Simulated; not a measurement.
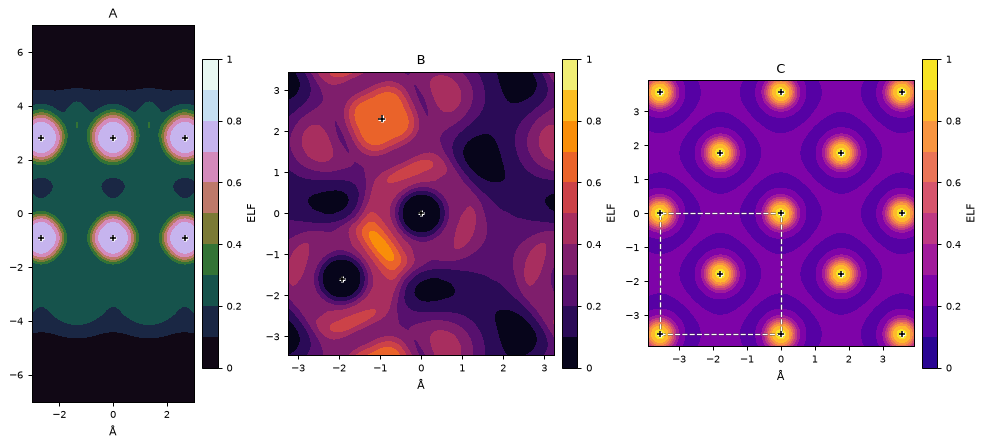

The ELF of 3 systems, each on a plane through atoms (crosses mark nuclei in the plane).

Theory: DFT PBEsol, scalar-relativistic, plane waves, PAW.

System 1: Ge2Pt, the (001) plane of the conventional cell. Space group Pnnm.

```yaml
crystal:
  lattice:
    - [0.00000, 5.77496, 0.00000]
    - [0.00000, 0.00000, 6.20920]
    - [2.91942, 0.00000, 0.00000]
  atoms:
    - { symbol: Ge, position: [0.83294, 0.62834, 0.00000] }
    - { symbol: Ge, position: [0.16706, 0.37166, 0.00000] }
    - { symbol: Ge, position: [0.66706, 0.12834, 0.50000] }
    - { symbol: Ge, position: [0.33294, 0.87166, 0.50000] }
    - { symbol: Pt, position: [0.00000, 0.00000, 0.00000] }
    - { symbol: Pt, position: [0.50000, 0.50000, 0.50000] }
```

System 2: Cu, the (010) plane of the conventional cell. Space group Fm-3m; computed without spin polarisation.

System 3: Rh (slab), the (100) plane of the calculation cell, a cut from vacuum to vacuum. Relaxed with some atoms or directions held in place (force components of up to 0.6 eV/Å remain); computed without spin polarisation.

Match each panel to its system.

Panel A is system 3, Rh: the plane holds Rh. Rh–Rh (2.67 Å): the ELF is about 0.25 at the midpoint; no shared electron pair shows on this line. Panel B is system 1, Ge2Pt: the plane holds Ge and Pt. Ge–Pt (2.50 Å): the ELF is about 0.45 at the midpoint. Panel C is system 2, Cu: the plane holds Cu. Cu–Cu (2.52 Å): the ELF is about 0.20 at the midpoint: no shared electron pair shows on this line.

Wall-clock times: PBEsol cell relaxation, 2.3 s on 4 threads of Intel Xeon 6975P-C (Granite Rapids); PBEsol single point (6 atoms), 49 s on one thread of Intel Xeon Platinum 8259CL (Skylake/Cascade Lake); PBEsol relaxation (4 atoms), 80 s on one thread of Intel Xeon at 2.7 GHz. This isn't a like-for-like benchmark. The hosts were shared, so the times are rough. The program was a development build.
